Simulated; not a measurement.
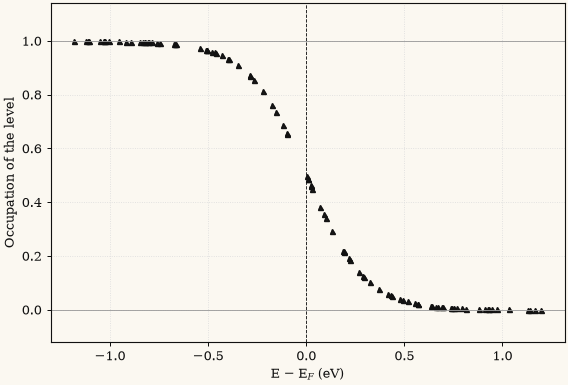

Occupations of the one-electron levels of the k mesh against their energy, from a run on Te₂Pd, space group P-3m1, 3 atoms in the cell, with the program.

### Which smearing scheme was used (Fermi-Dirac, Gaussian, Methfessel-Paxton or cold), and about what width?

Fermi-Dirac smearing with a width of 0.15 eV. The occupations stay between 0 and 1 and have long exponential tails; the slope at the Fermi level is 1/(4 × width).

Time and hardware: the run behind this (3 atoms in its input) took 13 s (wall time) on 4 threads of Arm Neoverse V2, with a peak memory of 0.81 GiB. The host was shared, so the time is rough. The program was a development build.
